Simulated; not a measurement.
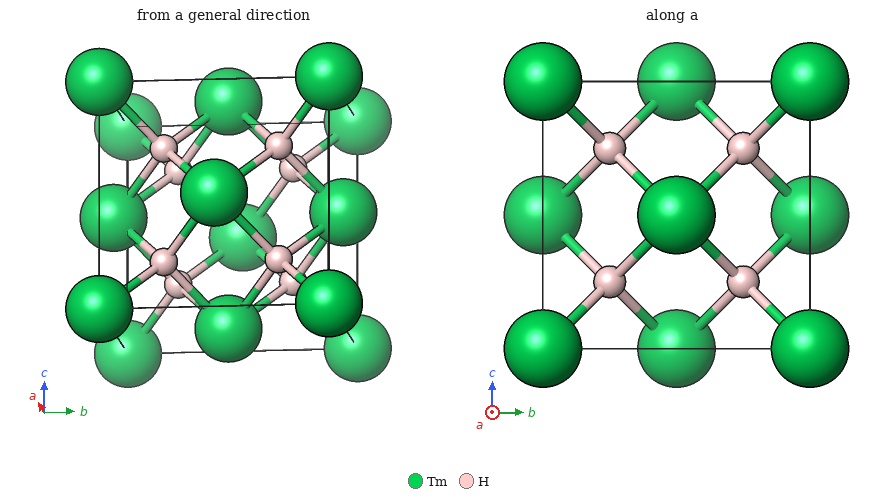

Drawn in the ball-and-stick manner and seen from a general direction and along the a axis. Thin lines show the conventional unit cell, with boundary atoms drawn in all their periodic places.

The bonds drawn are H–Tm up to 2.64 Å (cut-off distances).

What ratio of elements does the structure have?

TmH2. The cell holds 4 Tm, 8 H, counting shared atoms by their share.

What kind of lattice is this?

Face-centred cubic.

Identify the space group.

Fm-3m (No. 225), with Tm on 4a and H on 8c.

Identify the structure type.

Fluorite (CaF₂ type).

To which atoms is each H bonded?

Each H has four Tm in a tetrahedral arrangement.

The structure comes from a structure as deposited in the Crystallography Open Database. The cell was then strained or its atoms displaced on purpose. It was run through an electronic-structure code as a DFT input.

At this level of theory the cell isn't at rest (compressed, at 22 GPa), so its distances can differ from those at equilibrium, the more so the softer the solid.

The run behind this (3 atoms in its input) took 0.69 s on 2 threads of Arm Neoverse V2, with a peak memory of 0.28 GiB. The command was `dft run input.yaml --threads 2 --pin off --max-ram 6144MiB --backend cpu --events-out ev --progress --plain --runs-dir out`. The host was shared, and the program was a development build.
